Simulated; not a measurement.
SnSe: several calculations on one system

### Relaxation

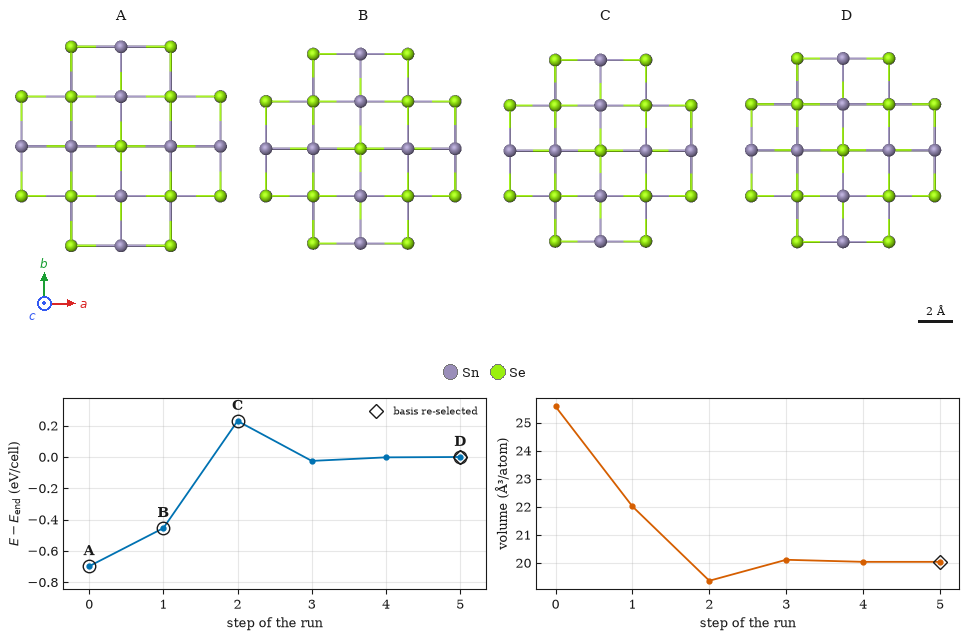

Frames of a relaxation of crystalline SnSe (set up in Fm-3m), marked on the history of the run. Style: ball-and-stick. Shown: the conventional cell (4 times the calculation's cell), along the c axis. Lengths and directions refer to the drawn axes.

Case: relaxed at 25 GPa.

Level of theory: DFT LDA, scalar-relativistic, plane waves, PAW. Set-up: plane-wave cutoff 420 eV; k-point mesh 8 × 8 × 8; occupations fixed; target pressure 25 GPa; no spin polarisation; cell and atoms relaxed; force threshold 0.001 eV/Å; at most 60 steps.

Q: What happens along the run?

A: The atoms keep their places relative to the cell (all moves are under 0.005 Å). Cell: a = b = c 5.893 → 5.432 Å (−7.8 %). Volume −21.6 %. Near-neighbour distances that change, for instance: Se–Sn 2.946 → 2.716 Å. The space group stays Fm-3m (No. 225). After 4 accepted moves (5 points after the start) the energy has risen by 0.697 eV per cell of the calculation. With the target pressure of 25 GPa, the enthalpy E + pV changes by −1.030 eV per cell of the calculation. All forces vanish by symmetry, so only the cell relaxes. Pressure: 0.01 GPa at the start and 24.98 GPa at the end. The SCF was repeated once at an unchanged geometry on a basis and grid sized afresh for the cell, which shifted the energy by 2.2 meV per cell of the calculation at most. Energy changes below include the shifts from bases selected anew. From step 0 to 1: volume −13.9 %, energy +0.243 eV per cell of the calculation. From step 1 to 2: volume −12.0 %, energy +0.684 eV per cell of the calculation. From step 2 to 5: volume +3.5 %, energy −0.230 eV per cell of the calculation.

```csv
step,"E − E(0), meV/atom","pressure, GPa","volume, Å³/atom",note
0,0.00,0.01,25.575,
1,121.63,12.59,22.014,
2,463.70,30.43,19.365,
3,336.25,24.43,20.113,
4,347.61,24.98,20.039,
5,348.73,24.98,20.039,"same geometry, new basis"
```

### Relaxation

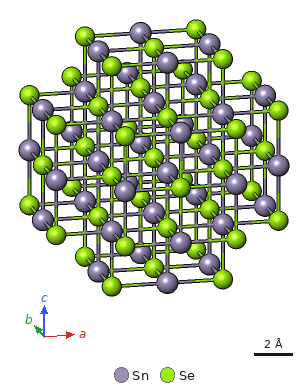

Starting structure of solid SnSe (set up in Fm-3m). Style: ball-and-stick. Shown: the conventional cell (4 times the calculation's cell), slightly off an axis. Lengths and directions refer to the drawn axes.

Computed with DFT PBEsol, scalar-relativistic, plane waves, PAW.

Input file:
```yaml
crystal:
  lattice:
    - [0.0, 3.01, 3.01]
    - [3.01, 0.0, 3.01]
    - [3.01, 3.01, 0.0]
  atoms:
    - { symbol: Sn, position: [0.0, 0.0, 0.0] }
    - { symbol: Se, position: [0.5, 0.5, 0.5] }
basis:
  ecutwfc: 420
kpoints:
  mp_grid: { grid: [8, 8, 8] }
hamiltonian:
  xc: pbesol
scf:
  occupations: { method: gaussian, width: 0.02 }
output:
  forces: true
  stress: true
  eigenvalues: true
relax:
  adjacent_minimum: "off"
  f_tol: 0.005
  max_steps: 80
  cell: { stress_tol: 0.05 }
```

Run as
```bash
dft run input.yaml --threads 1 --pin off --max-ram 2560MiB --backend cpu --events-out ev --progress --plain --runs-dir out
```

Q: Where does the relaxation end?

A: The energy falls by 6.3 meV per atom in 3 accepted moves (4 points after the start). All forces vanish by symmetry, so only the cell relaxes. Pressure: −1.94 GPa at the start and 0.00 GPa at the end. At 1 point the geometry stayed and the basis and grid were re-selected for the new cell (energy shift of 0.2 meV per atom at most each time). The atoms keep their places relative to the cell (all moves are under 0.005 Å). Cell: a = b = c 6.020 → 5.946 Å (−1.2 %). Volume −3.7 %. Near-neighbour distances that change, for instance: Sn1–Se2 3.010 → 2.973 Å. The space group stays Fm-3m (No. 225).

The end point in the same view:

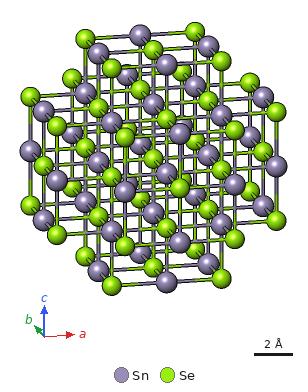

### A change

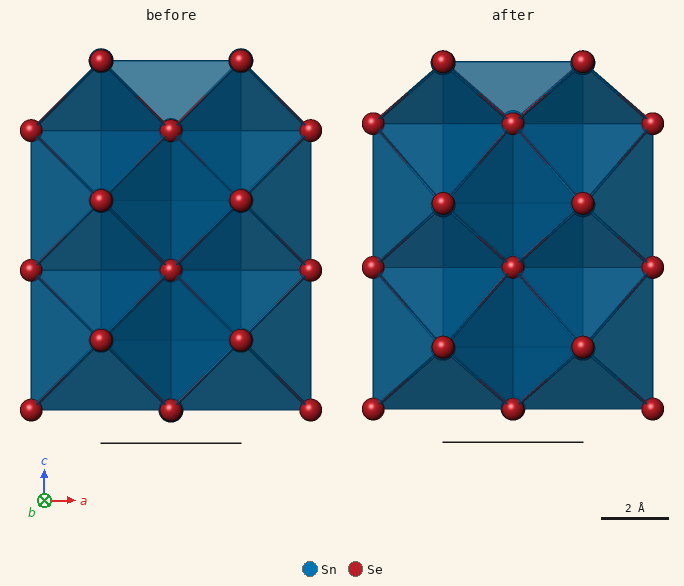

Left: a (1 1 0) slab of SnSe as cut from the relaxed bulk. Right: the same structure after one change, at the same scale. Style: polyhedral. Shown: the cell of the calculation, outlined in the plane, without the vacuum, along the b axis.

All numbers below come from DFT PBEsol, scalar-relativistic, plane waves, PAW. Set-up: plane-wave cutoff 420 eV; occupations gaussian; no spin polarisation. The k-mesh is chosen for each cell (8×8×8, 6×5×1). Smearing widths differ between the runs.

The atoms of the slab are relaxed at the bulk's in-plane cell.

And its effect?

The surface energy (mean of the two faces) falls from 0.55 to 0.36 J/m². The top spacing, between the SnSe and SnSe planes, goes from 2.10 to 1.83 Å (−12.8 %), the bottom one (SnSe to SnSe) from 2.10 to 1.83 Å (−12.8 %). The lattice vectors keep their values. The largest moves relative to the structure's centre, 0.24 Å, are those of Sn atoms. Largest moves by element: Sn 0.24 Å, Se 0.21 Å. Some distances before and after: Se–Sn 2.973 → 2.788 to 3.221 Å.

Wall time of the runs, where recorded: LDA cell relaxation (2 atoms), 3.3 s; PBEsol cell relaxation (2 atoms), 5.2 s; PBEsol single point (2 runs, 2 to 12 atoms), 6.5 s to 2.7 min each; PBEsol relaxation (12 atoms), 8.7 min. They ran on one thread of various AMD EPYC and Intel Xeon processors. The times give a sense of scale, and aren't a controlled comparison. The hosts were shared, and the program was a development build.
